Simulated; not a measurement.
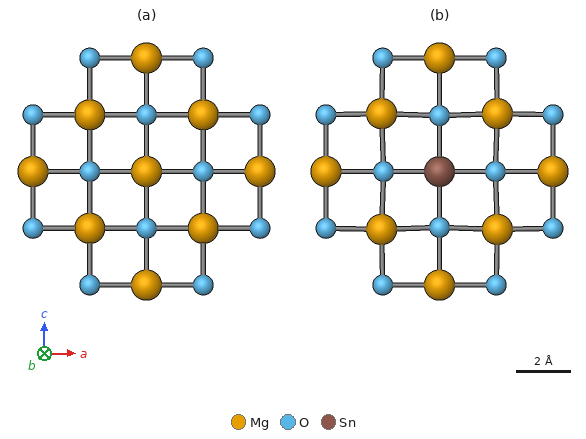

Left: perfect MgO. Right: the same region with one point defect, after relaxing the atoms in a supercell of 32 sites. Style: ball-and-stick. Shown: the atoms within 6.0 Å of one point, in a slice 3.4 Å thick across the line of sight, along the b axis.

All numbers below come from DFT PBE, scalar-relativistic, plane waves, PAW. Set-up: plane-wave cutoff 420 eV; k-point mesh 2 × 2 × 2; occupations gaussian; smearing width 0.01 eV; mesh shifted by (0.5, 0.5, 0.5); no spin polarisation. The cell is small and the k-mesh coarse, so the numbers are rough. A uniform background neutralises the charged cell. The axes drawn are those of the host's conventional cell.

> Which defect is it?

A magnesium atom is replaced by tin.

The charge state of the cell is +2.

> How does the lattice respond?

In the host the Mg atom has 6 O at 2.13 Å; the Sn atom ends with 6 O at 2.09 Å. Of the host's atoms, a magnesium atom moves furthest from its site, by 0.06 Å.

Wall time of the runs with 32 atoms in the input, where recorded: PBE single point, 2.4 s; PBE relaxation, 21 s. They ran on 4 threads of Arm Neoverse V1. This isn't a like-for-like benchmark. The machines were shared with other jobs. The program was a development build.
